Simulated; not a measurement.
## BeSe: a changed input and its effect

System: BeSe (F-43m, 2 atoms in the cell).
Method of the first run: DFT, PBE, plane waves, PAW, no spin polarisation.

The structure derives from an entry of the Crystallography Open Database. The geometry comes from this level: PBE. Text and figures count atoms from 1; the logs count them from 0 in places.

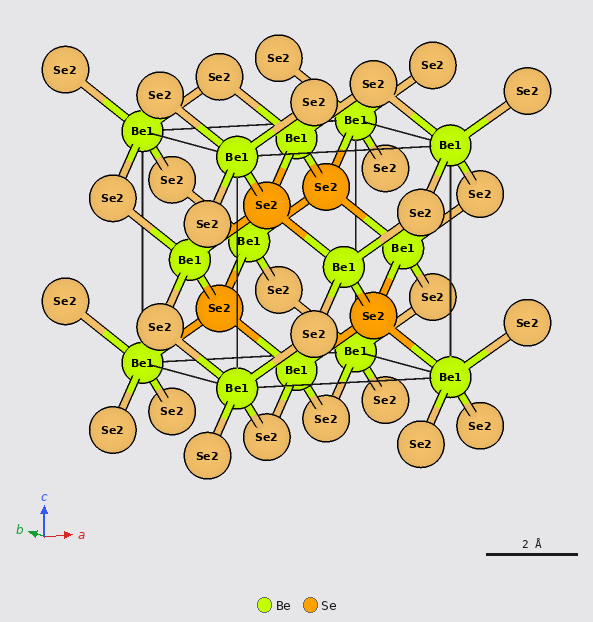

**Figure 1.** The input geometry (ball-and-stick view of the cell 4 times as large as that of the calculation, set on its symmetry axes, seen slightly off an axis; neighbours outside the cell are drawn fainter; atoms are numbered from 1 in the order of the input). Near neighbours in the crystal (not all of them lie inside the picture): Be has 4 Se at 2.24 Å; Se has 4 Be at 2.24 Å.

**The input, the first run**
```yaml
crystal:
  lattice:
    - [0.0, 2.5888345907, 2.5888345907]
    - [2.5888345907, 0.0, 2.5888345907]
    - [2.5888345907, 2.5888345907, 0.0]
  atoms:
    - { symbol: Be, position: [0.0, 0.0, 0.0] }
    - { symbol: Se, position: [0.25, 0.25, 0.25] }
kpoints:
  mp_grid: { grid: [8, 8, 8] }
hamiltonian:
  xc: pbe
scf:
  occupations: { method: fixed }
  n_extra_bands: 4
output:
  forces: true
  stress: true
  eigenvalues: true
```

Command:
```bash
dft run input.yaml --threads 2 --pin off --max-ram 2764MiB --backend cpu --events-out ev --progress --plain --runs-dir out
```

Hardware: 2 threads of Arm Neoverse V1, 24 GiB of memory available, shared host.

**Output, shortened to warnings, some set-up lines, iterations and results (the first run)**
```
Basis set: ecut = 420 eV, 645 PW (Γ), exchange–correlation on 50×50×50 points (8 copies of the dense FFT grid, shifted against one another)
Symmetry: 24 space group operations
k-points: 29 of 512 (time reversal used)
Initial density: superposition of atomic densities (neutral atoms: chi_scale 0, normalization atom), corrected by the library's trained network
[...]
SCF iter   1: F=—  HF=-5563.437232 eV  |F-HF|=—  |Δ(HF+E_count)|=         —  Δρ=4.16e-4  dr2=1.97e-5  ethr=1.77e-3  ⟨swp⟩=4.9  Hψ=1989  notcnv=0  defer=48
SCF iter   2: F=—  HF=-5563.437255 eV  |F-HF|=—  |Δ(HF+E_count)|=   2.33e-5  Δρ=3.00e-4  dr2=3.02e-5  ethr=1.09e-7  ⟨swp⟩=2.1  Hψ=924  notcnv=0  defer=53
SCF iter   3: F=—  HF=-5563.437263 eV  |F-HF|=—  |Δ(HF+E_count)|=   7.96e-6  Δρ=1.37e-4  dr2=2.45e-6  ethr=1.09e-7  ⟨swp⟩=3.0  Hψ=638  notcnv=0  defer=57
SCF iter   4: F=—  HF=-5563.437277 eV  |F-HF|=—  |Δ(HF+E_count)|=   1.41e-5  Δρ=6.08e-5  dr2=1.72e-6  ethr=1.36e-8  ⟨swp⟩=2.0  Hψ=638  notcnv=0  defer=58
SCF iter   5: F=—  HF=-5563.437277 eV  |F-HF|=—  |Δ(HF+E_count)|=   3.53e-7  Δρ=2.06e-5  dr2=2.07e-7  ethr=9.58e-9  ⟨swp⟩=2.6  Hψ=540  notcnv=0  defer=57
SCF iter   6: F=-5563.437277 eV  HF=-5563.437277 eV  |F-HF|=2.97e-8  |Δ(HF+E_count)|=   7.25e-8  Δρ=7.06e-6  dr2=2.71e-8  ethr=5.56e-10  ⟨swp⟩=7.0  Hψ=1952  notcnv=0
SCF 1 converged in 6 iterations: F = -5563.437277 eV  dr2 = 2.71e-8
SCF converged after 6 iterations
Free energy (F): -5563.437277 eV
Harris-Foulkes:  -5563.437277 eV  (|F-HF|=2.97e-8)
Internal energy: -5563.437277 eV  (E = F + TS)
E sigma→0 (E₀):  -5563.437277 eV
Fermi energy:    6.721872 eV
--- Per-component energies (eV) ---
  E_band       = -387.103790
  E_kinetic    = 138.761835
  E_local      = -2540.541141  (includes V_loc(G=0)·N_el)
  E_nonlocal   = -591.880695
  E_hartree    = 1253.577208
  E_xc         = -123.937072
  E_vxc        = -118.995829  (∫ρ·V_xc dr)
  E_paw        = -1970.420065  (= ΣΔE_a)
  E_vpaw       = 218.406071  (= ΣTr[D̂ρ^β])
  E_aug_tail   = -0.000539  (compensation charges beyond the density's cutoff)
  E_ewald      = -1728.996809
  E_smearing   = -0.000000  (= −TS)
  E_closure    = -0.000000  (closes the sum)
  Σ components = -5563.437277   (vs F -5563.437277, Δ=0.00e0)
--- Forces (eV/Å), atoms counted from 1 ---
  atom   1  Be     0.00000000    -0.00000000    -0.00000000
  atom   2  Se    -0.00000000     0.00000000     0.00000000
  max |Σ_I F_I| component: 3.53e-16 eV/Å
--- Stress (GPa, compression-positive) ---
        0.007470       0.000000       0.000000
       -0.000000       0.007470       0.000000
       -0.000000       0.000000       0.007470
  P = ⅓ Tr σ = 0.0075 GPa (0.075 kbar)
```

The input of the second run differs as follows (lines with − go, lines with + come):
```diff
-    - [0.0, 2.5888345907, 2.5888345907]
-    - [2.5888345907, 0.0, 2.5888345907]
-    - [2.5888345907, 2.5888345907, 0.0]
+    - [0.0, 2.6144682834, 2.6144682834]
+    - [2.6144682834, 0.0, 2.6144682834]
+    - [2.6144682834, 2.6144682834, 0.0]
```

How does the second run compare with the first run?

With the same functional and potentials, the second run lies 3.5 meV per atom higher. The gap on the mesh goes from 2.67 to 2.73 eV. The pressure goes from 0.01 to −2.09 GPa. The volume per atom goes from 17.35 to 17.87 Å³. The cell is scaled evenly with the atoms at fixed fractional positions, so −ΔP/Δ ln V estimates the bulk modulus midway between the two volumes: about 71 GPa. The number of SCF iterations is the same. The plane waves at Γ go from 645 to 725.

**Output, shortened to warnings, some set-up lines, iterations and results (the second run)**
```
Basis set: ecut = 420 eV, 725 PW (Γ), exchange–correlation on 50×50×50 points (8 copies of the dense FFT grid, shifted against one another)
Symmetry: 24 space group operations
k-points: 29 of 512 (time reversal used)
Initial density: superposition of atomic densities (neutral atoms: chi_scale 0, normalization atom), corrected by the library's trained network
[...]
SCF iter   1: F=—  HF=-5563.430281 eV  |F-HF|=—  |Δ(HF+E_count)|=         —  Δρ=4.03e-4  dr2=1.78e-5  ethr=1.77e-3  ⟨swp⟩=4.8  Hψ=1982  notcnv=0  defer=48
SCF iter   2: F=—  HF=-5563.430325 eV  |F-HF|=—  |Δ(HF+E_count)|=   4.41e-5  Δρ=3.10e-4  dr2=3.55e-5  ethr=9.88e-8  ⟨swp⟩=2.0  Hψ=923  notcnv=0  defer=51
SCF iter   3: F=—  HF=-5563.430332 eV  |F-HF|=—  |Δ(HF+E_count)|=   6.58e-6  Δρ=1.40e-4  dr2=3.05e-6  ethr=9.88e-8  ⟨swp⟩=2.9  Hψ=628  notcnv=0  defer=55
SCF iter   4: F=—  HF=-5563.430346 eV  |F-HF|=—  |Δ(HF+E_count)|=   1.48e-5  Δρ=6.16e-5  dr2=1.89e-6  ethr=1.70e-8  ⟨swp⟩=2.0  Hψ=630  notcnv=0  defer=58
SCF iter   5: F=—  HF=-5563.430346 eV  |F-HF|=—  |Δ(HF+E_count)|=   3.47e-7  Δρ=2.43e-5  dr2=3.09e-7  ethr=1.05e-8  ⟨swp⟩=2.5  Hψ=514  notcnv=0  defer=58
SCF iter   6: F=-5563.430346 eV  HF=-5563.430346 eV  |F-HF|=5.31e-8  |Δ(HF+E_count)|=   1.03e-7  Δρ=9.20e-6  dr2=4.89e-8  ethr=5.56e-10  ⟨swp⟩=5.1  Hψ=2081  notcnv=0
SCF 1 converged in 6 iterations: F = -5563.430346 eV  dr2 = 4.89e-8
SCF converged after 6 iterations
Free energy (F): -5563.430346 eV
Harris-Foulkes:  -5563.430346 eV  (|F-HF|=5.31e-8)
Internal energy: -5563.430346 eV  (E = F + TS)
E sigma→0 (E₀):  -5563.430346 eV
Fermi energy:    6.348655 eV
--- Per-component energies (eV) ---
  E_band       = -392.587486
  E_kinetic    = 137.919158
  E_local      = -2568.400338  (includes V_loc(G=0)·N_el)
  E_nonlocal   = -591.857685
  E_hartree    = 1265.032525
  E_xc         = -123.587779
  E_vxc        = -118.536465  (∫ρ·V_xc dr)
  E_paw        = -1970.490891  (= ΣΔE_a)
  E_vpaw       = 218.233796  (= ΣTr[D̂ρ^β])
  E_aug_tail   = -0.000566  (compensation charges beyond the density's cutoff)
  E_ewald      = -1712.044768
  E_smearing   = -0.000000  (= −TS)
  E_closure    = 0.000000  (closes the sum)
  Σ components = -5563.430346   (vs F -5563.430346, Δ=0.00e0)
--- Forces (eV/Å), atoms counted from 1 ---
  atom   1  Be     0.00000000    -0.00000000     0.00000000
  atom   2  Se    -0.00000000     0.00000000    -0.00000000
  max |Σ_I F_I| component: 2.78e-16 eV/Å
--- Stress (GPa, compression-positive) ---
       -2.089949      -0.000000      -0.000000
       -0.000000      -2.089949       0.000000
        0.000000       0.000000      -2.089949
  P = ⅓ Tr σ = -2.0899 GPa (-20.899 kbar)
```

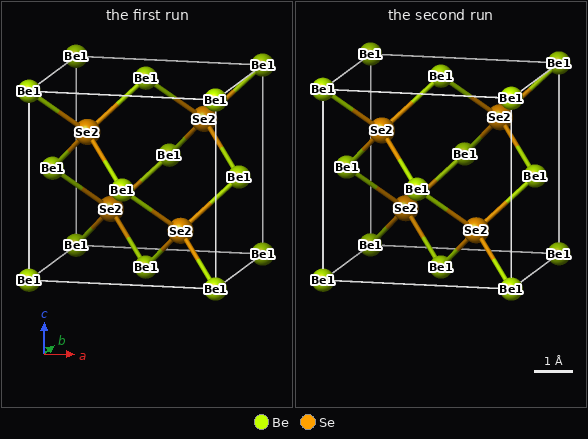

**Figure 2.** The two input geometries at one scale (ball-and-stick view of the cell 4 times as large as that of the calculation, set on its symmetry axes, seen slightly off an axis). The atoms keep their places relative to the cell (all moves are under 0.005 Å). Cell: a = b = c 5.178 → 5.229 Å (+1.0 %). Volume +3.0 %. Among the contacts that change: Be1–Se2 2.242 → 2.264 Å.

**The two runs side by side**

```tsv
quantity	the first run	the second run
outcome	converged	converged
free energy per atom (eV)	−2781.7186	−2781.7152
gap on the mesh (eV)	2.67	2.73
pressure (GPa)	0.01	−2.09
volume per atom (Å³)	17.35	17.87
largest force (eV/Å)	0.000	0.000
SCF iterations	6	6
irreducible k-points	29	29
plane waves at Γ	645	725
wall time (shared host)	0.83 s	0.96 s
```
